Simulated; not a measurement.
# Single-point calculation of TiO2

The run: single-point calculation of TiO2 (6 atoms in the cell). Method and program: DFT PBE, scalar-relativistic, plane waves, PAW, spin-polarised.

The structure derives from a Materials Project entry. Figures and captions count atoms from 1; the log counts them from 0 in places.

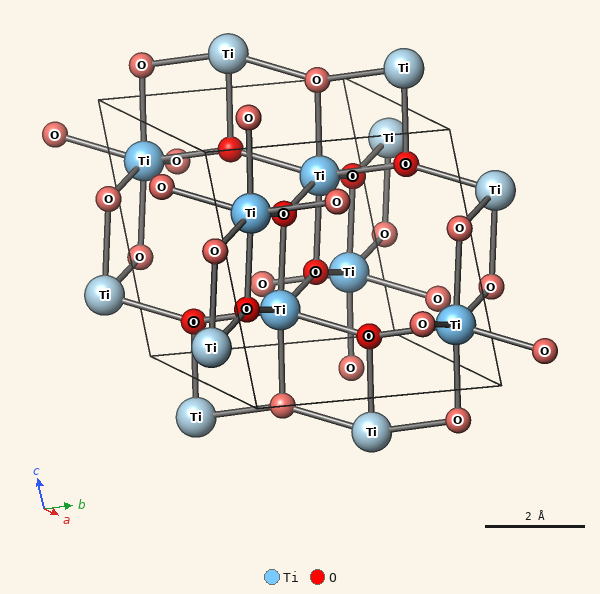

*The input geometry (ball-and-stick view of the cell 2 times as large as that of the calculation, set on its symmetry axes, seen slightly off an axis; neighbours outside the cell are drawn fainter).*

Near neighbours in the crystal (not all of them lie inside the picture): Ti has 6 O at 1.93 to 2.00 Å; O has 3 Ti at 1.93 to 2.00 Å.

**Summary**

| quantity | value |
| --- | --- |
| outcome | converged |
| space group (tolerance 0.01 Å) | C2/c (15) |
| electrons treated | 48 |
| free energy | −7277.4875 eV |
| Fermi energy | 7.951 eV |
| gap on the k-point mesh | 2.07 eV |
| net moment of the cell | 0.00 μB |
| integrated absolute moment | 0.00 μB |
| pressure | −1.66 GPa |
| largest force (length of the vector) | 0.129 eV/Å |
| hardware | 1 thread of Intel Xeon @ 2.70GHz, 189 GiB of memory available, shared host |
| wall time | 28 s |
| peak memory | 0.45 GiB |

Warnings of the run: starting moments were lost or changed.

**Input**
```yaml
crystal:
  lattice:
    - [2.706034, -2.706655, 0.0]
    - [2.706034, 2.706655, 0.0]
    - [-2.633531, 0.0, 4.796637]
  atoms:
    - { symbol: Ti, position: [0.13411, 0.86589, 0.25], spin: 1.0 }
    - { symbol: Ti, position: [0.86589, 0.13411, 0.75], spin: 1.0 }
    - { symbol: O, position: [0.331221, 0.088755, 0.667149] }
    - { symbol: O, position: [0.668779, 0.911245, 0.332851] }
    - { symbol: O, position: [0.911245, 0.668779, 0.832851] }
    - { symbol: O, position: [0.088755, 0.331221, 0.167149] }
basis:
  ecutwfc: 420
kpoints:
  mp_grid: { grid: [6, 6, 4] }
hamiltonian:
  xc: pbe
scf:
  occupations: { method: gaussian, width: 0.1 }
  lower_state_search: "off"
output:
  forces: true
  stress: true
  eigenvalues: true
  populations: true
magnetization:
  spin_polarized: true
```

Launch command:
```bash
dft run input.yaml --threads 1 --pin off --max-ram 2560MiB --backend cpu --events-out ev --progress --plain --runs-dir out
```

**The program's output**
```
Engine: dft, x86_64-unknown-linux-gnu
Pseudopotentials: kind: paw
Pseudopotential: Ti, paw, valence charge 12, recommended cutoff 420 eV (normal), Ti.paw
Pseudopotential: O, paw, valence charge 6, recommended cutoff 420 eV (normal), O.paw
Functional definition: PBE
  parameter kappa = 0.804
  parameter beta = 0.06672455060314922
  exchange = pbe_x(kappa = kappa, mu = beta*pi^2/3)
  correlation = pbe_c(beta = beta)
Crystal: 6 atoms, lattice volume = 70.264 Å³
Basis set: ecut = 420 eV, 1363 PW (Γ), exchange–correlation on 54×54×80 points (8 copies of the dense FFT grid, shifted against one another)
Bands: 31, of which v1, the nominal top of the filled ones, is band 24 counted from 1 (23 counted from 0)
Symmetry: 4 space group operations
Space group: C2/c (ITA 15), of the structure as read, at distance tolerance 4.1e-5 Å
Magnetic group: BNS 15.85 (UNI 92), of the structure as read, at distance tolerance 4.1e-5 Å
k-points: 47 of 144
Non-local potential: Ti, projectors of the file, l = 0: 3, l = 1: 2, l = 2: 3, l = 3: 1
Non-local potential: O, projectors of the file, l = 0: 2, l = 1: 2, l = 2: 1
PAW form: soft (Blöchl's): semilocal exchange-correlation on the pseudo side does not see the compensation charge
PAW one-centre angular grid: Ti, 590 points (default); XC on 64 Gauss nodes
PAW one-centre angular grid: O, 110 points (default); XC on 64 Gauss nodes
Initial density: superposition of atomic densities (chi_scale 0.1, normalization cell, long waves kept (reshape's long-wave potential 0.00 eV rms))
Starting moments: Σ|m| = 2 μB on 2 of 6 sites
Initial wavefunctions: pseudopotential atomic-orbital guess
Functional: x = pbe(κ = 0.804, μ = 0.2195149727645171), c = pbe(β = 0.06672455060314922)
SCF iter   1: F=—  HF=-7277.518518 eV  |F-HF|=—  |Δ(HF+E_count)|=         —  Δρ=5.28e-2 (↑5.09e-2 ↓5.28e-2)  dr2=2.63e0  dr2_m=1.17e0  M=0.000 μB ∫|m|=0.464 μB  β_m=0.30  ethr=3.10e-3  ⟨swp⟩=4.9  Hψ=11643  notcnv=0
preconditioner: auto → Resta (q_TF=auto, 2.560 Å⁻¹)  ε∞=7.4  [insulator: Δε(μ)=1.870 eV  Ē_g=9.870 eV  σ=0.100 eV  W_gap=1.00  n_scr=18 (ndim 8)  ℏωp=25.1 eV  f_vac=0.000  D(μ)=0.00/eV (n_scr^D=0)  ε∞_Penn≈7.4]
spin=Collinear: Resta preconditioning applied to the charge; magnetization (m = ρ↑ − ρ↓) channel mixes plain (no charge-response kernel on spin).
SCF iter   2: F=—  HF=-7277.420939 eV  |F-HF|=—  |Δ(HF+E_count)|=   9.76e-2  Δρ=4.01e-2 (↑3.15e-2 ↓4.01e-2)  dr2=1.11e0  dr2_m=6.01e-1  M=0.000 μB ∫|m|=0.409 μB  β_m=0.30  ethr=3.10e-3  ⟨swp⟩=2.0  Hψ=4247  notcnv=0  defer=98
SCF iter   3: F=—  HF=-7277.400357 eV  |F-HF|=—  |Δ(HF+E_count)|=   2.06e-2  Δρ=2.70e-2 (↑2.35e-2 ↓2.70e-2)  dr2=4.11e-1  dr2_m=3.28e-1  M=0.000 μB ∫|m|=0.313 μB  β_m=0.30  ethr=2.30e-3  ⟨swp⟩=1.6  Hψ=3101  notcnv=0  defer=98
SCF iter   4: F=—  HF=-7277.403983 eV  |F-HF|=—  |Δ(HF+E_count)|=   3.63e-3  Δρ=1.87e-2 (↑1.87e-2 ↓1.55e-2)  dr2=4.11e-2  dr2_m=1.77e-1  M=0.000 μB ∫|m|=0.248 μB  β_m=0.30  ethr=8.57e-4  ⟨swp⟩=2.0  Hψ=4868  notcnv=0  defer=98
SCF iter   5: F=—  HF=-7277.443746 eV  |F-HF|=—  |Δ(HF+E_count)|=   3.98e-2  Δρ=1.28e-2 (↑1.28e-2 ↓1.20e-2)  dr2=6.25e-3  dr2_m=9.61e-2  M=0.000 μB ∫|m|=0.198 μB  β_m=0.30  ethr=8.55e-5  ⟨swp⟩=2.4  Hψ=5744  notcnv=0  defer=94
SCF iter   6: F=—  HF=-7277.464251 eV  |F-HF|=—  |Δ(HF+E_count)|=   2.05e-2  Δρ=9.34e-3 (↑8.96e-3 ↓9.34e-3)  dr2=2.89e-3  dr2_m=5.28e-2  M=0.000 μB ∫|m|=0.159 μB  β_m=0.30  ethr=1.30e-5  ⟨swp⟩=2.5  Hψ=4494  notcnv=0  defer=94
SCF iter   7: F=—  HF=-7277.476436 eV  |F-HF|=—  |Δ(HF+E_count)|=   1.22e-2  Δρ=6.78e-3 (↑6.78e-3 ↓6.74e-3)  dr2=1.01e-4  dr2_m=2.94e-2  M=0.000 μB ∫|m|=0.128 μB  β_m=0.30  ethr=6.02e-6  ⟨swp⟩=2.0  Hψ=4885  notcnv=0  defer=94
SCF iter   8: F=—  HF=-7277.480982 eV  |F-HF|=—  |Δ(HF+E_count)|=   4.55e-3  Δρ=5.08e-3 (↑5.08e-3 ↓5.05e-3)  dr2=5.67e-5  dr2_m=1.65e-2  M=0.000 μB ∫|m|=0.103 μB  β_m=0.30  ethr=2.10e-7  ⟨swp⟩=2.0  Hψ=5099  notcnv=0  defer=94
Mixer restart at iter 8: flushing history
spin-set hold released at iteration 8 (site moments contracting): the magnetisation degrees of freedom join the quasi-Newton model from the next iteration; the mixer history was flushed
SCF iter   9: F=—  HF=-7277.483566 eV  |F-HF|=—  |Δ(HF+E_count)|=   2.58e-3  Δρ=3.83e-3 (↑3.83e-3 ↓3.81e-3)  dr2=3.30e-5  dr2_m=9.39e-3  M=0.000 μB ∫|m|=0.083 μB  β_m=0.65  ethr=1.18e-7  ⟨swp⟩=2.3  Hψ=5191  notcnv=0  defer=94
SCF iter  10: F=—  HF=-7277.487211 eV  |F-HF|=—  |Δ(HF+E_count)|=   3.65e-3  Δρ=4.44e-4 (↑4.44e-4 ↓4.19e-4)  dr2=1.71e-6  dr2_m=1.20e-4  M=0.000 μB ∫|m|=0.014 μB  β_m=0.82  ethr=6.88e-8  ⟨swp⟩=3.1  Hψ=6506  notcnv=0  defer=94
SCF iter  11: F=—  HF=-7277.487278 eV  |F-HF|=—  |Δ(HF+E_count)|=   6.68e-5  Δρ=1.42e-4 (↑7.61e-5 ↓1.42e-4)  dr2=4.71e-6  dr2_m=7.31e-6  M=0.000 μB ∫|m|=0.004 μB  β_m=0.91  ethr=3.55e-9  ⟨swp⟩=3.0  Hψ=6455  notcnv=0  defer=94
SCF iter  12: F=—  HF=-7277.487474 eV  |F-HF|=—  |Δ(HF+E_count)|=   1.95e-4  Δρ=1.10e-4 (↑1.10e-4 ↓9.40e-5)  dr2=2.76e-5  dr2_m=6.52e-8  M=0.000 μB ∫|m|=0.000 μB  β_m=0.91  ethr=3.55e-9  ⟨swp⟩=3.0  Hψ=5870  notcnv=0  defer=94
iter 13 did not close the SCF: its close was put off for a magnetic moment that had not settled (scf_convergence_deferred on its scf_iter line)
SCF iter  13: F=-7277.487469 eV  HF=-7277.487469 eV  |F-HF|=1.74e-8  |Δ(HF+E_count)|=   4.95e-6  Δρ=7.08e-6 (↑4.79e-6 ↓7.08e-6)  dr2=3.93e-8  dr2_m=7.13e-9  M=0.000 μB ∫|m|=0.000 μB  β_m=0.96  ethr=2.08e-10  ⟨swp⟩=8.8  Hψ=14270  notcnv=0
iter 14 met the thresholds in force, and the SCF goes on: an eigenvalue changes by 0.06 meV, over its tolerance of 0.05 meV (output.eigenvalues, Limitations)
SCF iter  14: F=-7277.487469 eV  HF=-7277.487469 eV  |F-HF|=1.74e-9  |Δ(HF+E_count)|=   2.97e-8  Δρ=9.30e-7 (↑8.07e-7 ↓9.30e-7)  dr2=2.94e-9  dr2_m=3.02e-11  M=0.000 μB ∫|m|=0.000 μB  β_m=0.98  ethr=8.19e-11  ⟨swp⟩=2.0  Hψ=9270  notcnv=0
SCF iter  15: F=-7277.487469 eV  HF=-7277.487469 eV  |F-HF|=4.57e-10  |Δ(HF+E_count)|=   2.02e-9  Δρ=4.59e-7 (↑4.59e-7 ↓3.28e-7)  dr2=4.65e-10  dr2_m=1.40e-11  M=0.000 μB ∫|m|=0.000 μB  ethr=6.12e-12  ⟨swp⟩=1.0  Hψ=7584  notcnv=0
WARN: the starting moments were not kept: the SCF closed with an absolute magnetisation of 4.8e-6 μB, where they sum to 2 μB in size (2 sites). That is at most 0.1 of that sum. Measured as dr2_m measures the in/out step, that magnetisation stands 4.1e-12 eV from none, at or under the dr2_threshold of 1.0e-7 eV: it is no larger than a step whose dr2_m would equal this threshold. The system may hold no moment; this SCF shows only that its start led to no more than that. To try another start: raise the starting moments (crystal.atoms[].spin, magnetization.per_species, magnetization.initial_magnetization, or on a non-collinear deck that types none of these the spinor_matrix: blocks that start its atoms; where the total moment is fixed, keep their sum and leave initial_magnetization as it is; typed ones take the place of any that the run laid by itself, positive ones on a crystal's lanthanoids without a Hubbard term where scf.initial_density.shell_occupations: [] is typed) or, if the notice of its spin-set hold's release reads "site moments contracting" or "site moments show no strong build", lengthen the hold (scf.mixing.spin_hold: { on: { confirm: 4 } }). Each may lead to a state that holds a moment. A second SCF, from the converged charge density, with the starting moments and any scf.initial_density.shell_occupations laid on it anew, would have followed, and was not run: the deck does not ask for one (magnetization.retry_lost_moments is false, the default). To let it run, set magnetization.retry_lost_moments: true and run the deck again, where that key's refused combinations let it; where memory then withholds it, that run's warning says so.
SCF 1 converged in 15 iterations: F = -7277.487469 eV  dr2 = 4.65e-10
  greatest PAW one-centre occupation: 0.999 electrons in one spin orbital (limit 2), on the Ti atom at site 1 (counted from 0), in its partial waves of l = 0
```

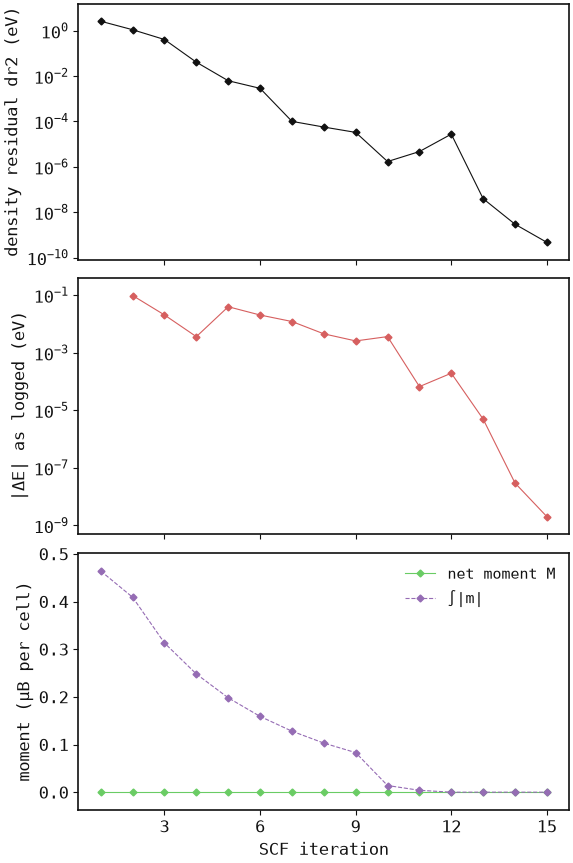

*Convergence of the self-consistent field: density residual dr2, size of the energy change and magnetic moment against the SCF iteration.*

The residual falls unevenly and jumps up by a factor of two or more 2 times on the way down. The net moment stays at 0.0 μB per cell, and ∫|m| falls to zero.

```
SCF converged after 15 iterations
an eigenvalue changed by more than its tolerance at an iteration that met the thresholds in force, so the SCF went on 1 time: the last check found none over its tolerance
Magnetization: 0.0000 μB (24.0000 up, 24.0000 down)
Absolute magnetization: 0.0000 μB (∫|ρ↑−ρ↓|, with the PAW one-centre terms)
Spin contamination: 0.0000 ħ² per cell (⟨S²⟩ above its minimum at these occupations)
Per-site moments (μB) at R_I (Å): [(-4.0992065129009225e-7, 0.7975439500388626), (-4.0992065115736214e-7, 0.7975439500388626), (5.850762044277077e-7, 0.7975439500388627), (5.850762043317937e-7, 0.7975439500388626), (5.850762041982208e-7, 0.7975439500388626), (5.850762042596644e-7, 0.7975439500388628)]
Free energy (F): -7277.487469 eV
Harris-Foulkes:  -7277.487469 eV  (|F-HF|=4.57e-10)
Internal energy: -7277.487469 eV  (E = F + TS)
E sigma→0 (E₀):  -7277.487469 eV
Fermi energy:    7.951476 eV
--- Per-component energies (eV) ---
  E_band       = -474.231325
  E_kinetic    = 1243.571657
  E_local      = -3611.698986  (includes V_loc(G=0)·N_el)
  E_nonlocal   = 196.294325
  E_hartree    = 1397.737419
  E_xc         = -491.808194
  E_vxc        = -622.723550  (∫ρ·V_xc dr)
  E_paw        = -2721.520184  (= ΣΔE_a)
  E_vpaw       = -475.159240  (= ΣTr[D̂ρ^β])
  E_aug_tail   = 0.010158  (compensation charges beyond the density's cutoff)
  E_ewald      = -3290.073663
  E_smearing   = -0.000000  (= −TS)
  E_closure    = 0.000000  (closes the sum)
  Σ components = -7277.487469   (vs F -7277.487469, Δ=0.00e0)
--- Forces (eV/Å), atoms counted from 1 ---
  atom   1  Ti     0.00000000     0.05057135     0.00000000
  atom   2  Ti     0.00000000    -0.05057135     0.00000000
  atom   3  O      0.00948460    -0.03536186    -0.12356714
  atom   4  O     -0.00948460     0.03536186     0.12356714
  atom   5  O     -0.00948460    -0.03536186     0.12356714
  atom   6  O      0.00948460     0.03536186    -0.12356714
  max |Σ_I F_I| component: 1.39e-17 eV/Å
--- Stress (GPa, compression-positive) ---
       -1.836887       0.000000      -0.274896
        0.000000      -1.871222       0.000000
       -0.274896       0.000000      -1.281031
  P = ⅓ Tr σ = -1.6630 GPa (-16.630 kbar)
--- Band table (eV; the first three rows and the last of 94) ---
  k-point 0 ↑: bands = ["-49.5259", "-49.4726", "-25.9601", "-25.7463", "-25.7459", "-25.6847", "-25.6824", "-25.6049", "-10.6054", "-9.6203", "-9.5037", "-9.1724", "3.1140", "3.2049", "3.2187", "3.5943", "4.9065", "4.9254", "4.9633", "6.1269", "6.1583", "6.1990", "6.4776", "6.4830", "8.9885", "9.6975", "10.7317", "10.7414", "10.7815", "10.7929", "11.7296"]
  k-point 1 ↑: bands = ["-49.5182", "-49.4805", "-25.9098", "-25.7580", "-25.7578", "-25.6759", "-25.6708", "-25.6547", "-10.4418", "-9.6885", "-9.5402", "-9.2531", "3.2257", "3.2468", "3.2984", "3.3883", "4.9393", "4.9477", "5.3493", "5.8287", "5.8710", "5.8877", "6.6860", "6.6884", "9.0861", "9.5870", "10.5966", "10.6084", "10.9286", "10.9342", "11.5875"]
  k-point 2 ↑: bands = ["-49.4993", "-49.4993", "-25.7878", "-25.7878", "-25.7655", "-25.7655", "-25.6615", "-25.6615", "-10.0532", "-10.0532", "-9.4197", "-9.4197", "3.2861", "3.2861", "3.3556", "3.3556", "4.9713", "4.9713", "5.5989", "5.5989", "5.6805", "5.6805", "6.7892", "6.7892", "9.3301", "9.3301", "10.5577", "10.5577", "10.9909", "10.9909", "11.6499"]
  k-point 46 ↓: bands = ["-49.4959", "-49.4959", "-25.9212", "-25.9212", "-25.7864", "-25.7864", "-25.6376", "-25.6376", "-9.3146", "-9.3146", "-9.0081", "-9.0081", "2.5893", "2.5893", "2.8127", "2.8127", "3.2668", "3.2668", "4.3563", "4.3563", "4.9190", "4.9190", "6.8930", "6.8930", "10.1657", "10.1657", "10.6150", "10.6150", "11.6267", "11.6267", "13.2230"]
--- Löwdin populations: 6 sites ---
  site symbol       q [e]    m [muB]
     0     Ti     10.6288    -0.0000
     1     Ti     10.6288    -0.0000
     2      O      6.6453     0.0000
     3      O      6.6453     0.0000
     4      O      6.6453     0.0000
     5      O      6.6453     0.0000
  spilling = 0.003360 (of n_electrons = 48.000000)
```

**File populations.tsv**
```
# site	symbol	l	j	q_up	q_dn
# orbitals = lowdin
# n_electrons = 48.000000
# spilling = 0.003360
0	Ti	0_3S	-	0.966178	0.966178
0	Ti	0_4S	-	0.215685	0.215685
0	Ti	1_3P	-	2.993413	2.993413
0	Ti	2_3D	-	1.139123	1.139124
1	Ti	0_3S	-	0.966178	0.966178
1	Ti	0_4S	-	0.215685	0.215685
1	Ti	1_3P	-	2.993413	2.993413
1	Ti	2_3D	-	1.139123	1.139124
2	O	0_2S	-	0.879681	0.879680
2	O	1_2P	-	2.442960	2.442959
3	O	0_2S	-	0.879681	0.879680
3	O	1_2P	-	2.442960	2.442959
4	O	0_2S	-	0.879681	0.879680
4	O	1_2P	-	2.442960	2.442959
5	O	0_2S	-	0.879681	0.879680
5	O	1_2P	-	2.442960	2.442959
```

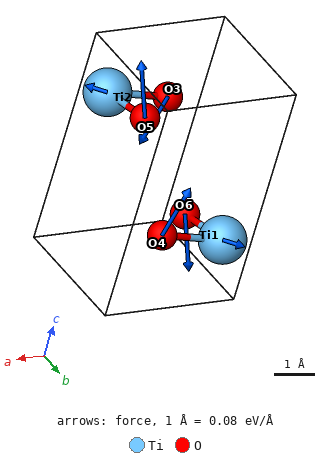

*Forces on the atoms as blue arrows (ball-and-stick view of the cell of the calculation, seen at an oblique angle; atoms are numbered from 1 in the order of the input).*

The largest act on all 4 O atoms (0.13 eV/Å); Ti1, Ti2 (0.05 eV/Å). The geometry is not a stationary point of this energy.
